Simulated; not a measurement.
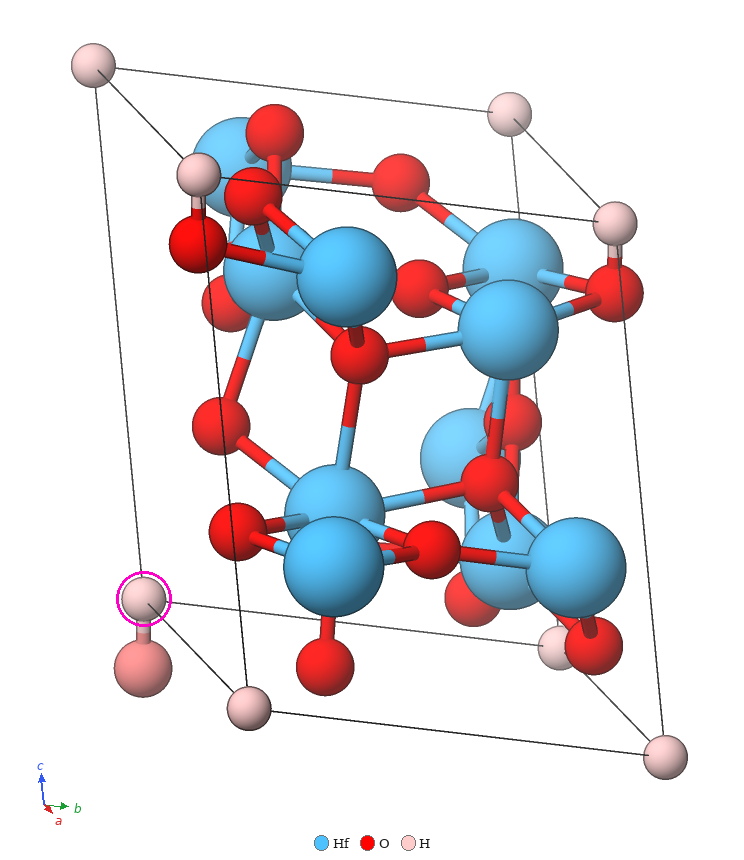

Ball-and-stick representation of a periodic structure, projected slightly off an axis. One simulation cell is outlined, and atoms on its boundary appear in each equivalent place. The neighbours of the ringed atom that lie outside the box are added in fainter colours.

Lattice: a = 6.783 Å, b = 7.335 Å, c = 7.335 Å, α = 90.57°, β = 116.24°, γ = 116.24°.

The bonds drawn are H–O up to 1.27 Å, Hf–O up to 2.65 Å (cut-off distances).

The composition is Hf$_{8}$HO$_{16}$.

Question: What are the neighbours of Hf?

Answer: Seven O at about 2.0 to 2.3 Å. Not all metal-metal contacts are counted.

Question: Which atom does the ring mark, and what are its neighbours?

Answer: It is the only hydrogen atom in the cell, bonded to one O at about 1.0 Å.

Question: What kind of network do the bonds form?

Answer: The bonds build a three-dimensional framework.

Source of the structure: a structure listed in the Materials Project, repeated into a supercell with a point defect put in. The atoms were relaxed in a fixed cell with the program, DFT PBE, scalar-relativistic, plane waves, PAW.

Time and hardware: the PBE relaxation behind this (25 atoms in its input) took 70 s of wall time on 8 threads of Arm Neoverse V2, with a peak memory of 1.3 GiB. Command: `dft run input.yaml --threads 8 --pin off --max-ram 16384MiB --backend cpu --events-out ev --progress --plain --runs-dir out`. The host was shared, so the time is rough. The program was a development build.
